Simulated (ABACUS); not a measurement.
# A series of single points on PbSe

System: PbSe (2 atoms in the cell).
Method: Kohn-Sham DFT of a periodic cell, PBE, PseudoDojo NC SR 0.4.1 PBE standard, no spin polarisation (ABACUS 3.10.1).

The 7 runs differ only in the geometry, by an even scaling of the cell at fixed fractional positions. The structure derives from an entry of the Crystallography Open Database.

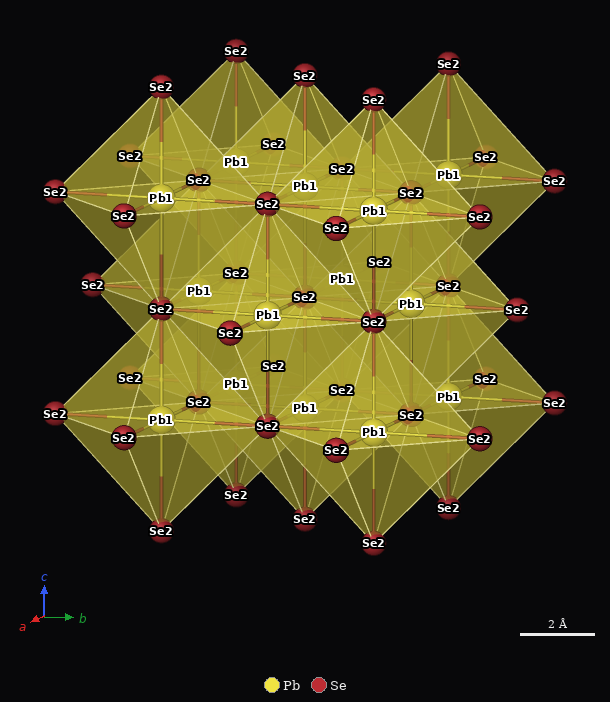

Figure 1. The structure of run 4 (polyhedral view of the cell 4 times as large as that of the calculation, set on its symmetry axes, seen slightly off an axis; polyhedra are completed across the faces of the cell; atoms are numbered from 1 in the order of the input).

**Input of run 4**
```
INPUT_PARAMETERS
suffix              PbSe
calculation         scf
basis_type          lcao
pseudo_dir          ./
orbital_dir         ./
symmetry            1
dft_functional      pbe
ecutwfc             100
pseudo_rcut         10
nspin               1
nbands              19
ks_solver           genelpa
smearing_method     fd
smearing_sigma      0.00367493
scf_thr             1e-07
scf_nmax            100
mixing_type         broyden
mixing_beta         0.7
cal_force           1
cal_stress          1
out_mul             1
out_chg             1
out_pot             2
out_elf             1
```

**File STRU of run 4**
```
ATOMIC_SPECIES
Pb 207.2000 Pb.upf
Se 78.9710 Se.upf

NUMERICAL_ORBITAL
Pb_confined-atom_8au_2s2p2d.orb
Se_confined-atom_7au_2s2p2d.orb

LATTICE_CONSTANT
1.8897261246

LATTICE_VECTORS
0.0000000000 3.0606500000 3.0606500000
3.0606500000 0.0000000000 3.0606500000
3.0606500000 3.0606500000 0.0000000000

ATOMIC_POSITIONS
Direct

Pb
0.0
1
0.0000000000 0.0000000000 0.0000000000 1 1 1

Se
0.0
1
0.5000000000 0.5000000000 0.5000000000 1 1 1
```

**File KPT of run 4**
```
K_POINTS
0
Gamma
8 8 8 0 0 0
```

Command:
```bash
OMP_NUM_THREADS=1 mpirun -np 4 abacus > log
```

Lattice vectors (Å) and fractional positions of run 4:
```
   0.000000    3.060650    3.060650
   3.060650    0.000000    3.060650
   3.060650    3.060650    0.000000
Pb  0.000000  0.000000  0.000000
Se  0.500000  0.500000  0.500000
```

Run 3 differs from it as follows:
```diff
-out_chg             1
-out_pot             2
-out_elf             1
-0.0000000000 3.0606500000 3.0606500000
-3.0606500000 0.0000000000 3.0606500000
-3.0606500000 3.0606500000 0.0000000000
+0.0000000000 3.0401081059 3.0401081059
+3.0401081059 0.0000000000 3.0401081059
+3.0401081059 3.0401081059 0.0000000000
```

**Results, with one run withheld**

| run | volume per atom (Å³) | free energy per atom, from the lowest run given (meV) | pressure (GPa) | gap on the mesh (eV) |
| --- | --- | --- | --- | --- |
| 1 | 26.951 | 76.21 | 7.51 | 0.32 |
| 2 | 27.524 | 52.12 | 5.99 | 0.38 |
| 3 | 28.097 | ? | ? | ? |
| 4 | 28.671 | 18.88 | 3.37 | 0.50 |
| 5 | 29.244 | 8.93 | 2.24 | 0.56 |
| 6 | 29.818 | 2.78 | 1.22 | 0.61 |
| 7 | 30.391 | 0.00 | 0.29 | 0.65 |

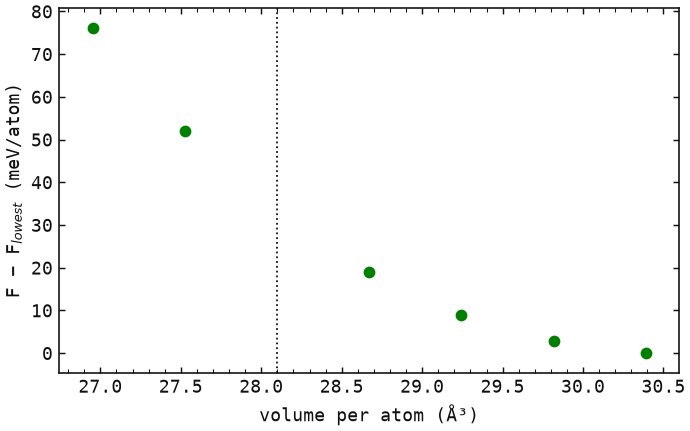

Figure 2. Free energy per atom of the runs given; the dotted line marks run 3.

Estimate the energy of run 3 from the others.

A cubic polynomial in V^(−2/3) (the Birch–Murnaghan form), fitted to the 6 runs given, misses them by at most 0.04 meV per atom. With x = V^(−2/3) − 0.10662 Å⁻², it reads F = 17.828 + 8212.6 x + 9.4458e+05 x² + 1.9635e+06 x³ (meV per atom). At run 3 it gives 33.17 meV per atom, and the run itself gives 33.15. The slope of the fit gives a pressure −dF/dV of 4.61 GPa there, and the run prints 4.61 GPa. The fit has no minimum inside this range. The gap on the mesh goes, without turning, from 0.32 eV in run 1 to 0.65 eV in run 7; run 3 has 0.45 eV. These are gaps of this functional on this mesh, which can miss the band edges; they aren't the measured gap.

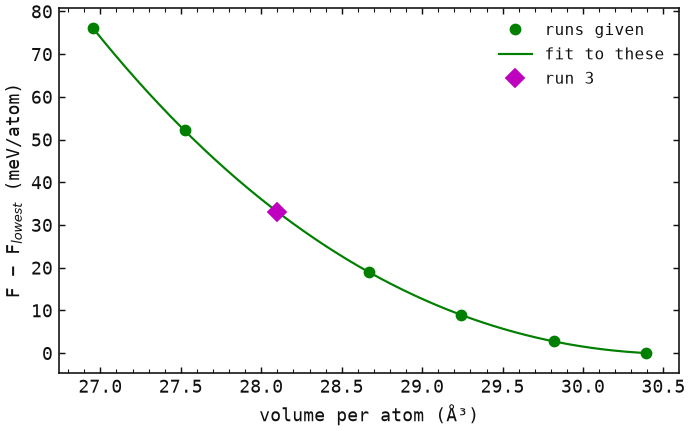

Figure 3. The fit and the withheld run.

**Some lines of the output (run 3)**
```
[...]
 E_Fermi        0.7271646916         9.8935831896
 E_Fermi        0.7475228190         10.1705697228
 E_Fermi        0.7421537146         10.0975193108
 E_Fermi        0.7430898156         10.1102556184
 E_Fermi        0.7430811873         10.1101382241
 E_Fermi        0.7431422479         10.1109689966
 E_Fermi        0.7431413528         10.1109568171
 E_Fermi        0.7431420140         10.1109658130
 E_KS(sigma->0) -383.3040250541      -5215.1188070704
 E_Fermi        0.7431420336         10.1109660804
 final etot is -5215.1188555 eV
 EFERMI = 10.11096608 eV
 TOTAL-PRESSURE: 46.149328 KBAR
 !FINAL_ETOT_IS -5215.1188554799082340 eV
```

Notes: Points of doubt noted for this run: home made orbitals. Spin–orbit coupling is left out, which matters for Pb.

Wall-clock times with 2 atoms in the input: PBE equation of state (6 runs), 3.6 to 4.2 s each; PBE single point, 4.5 s. They ran on 4 MPI ranks of AMD EPYC 9B14 (Zen 4). Each time covers all that its run computed. The hosts were shared, so the times are rough.
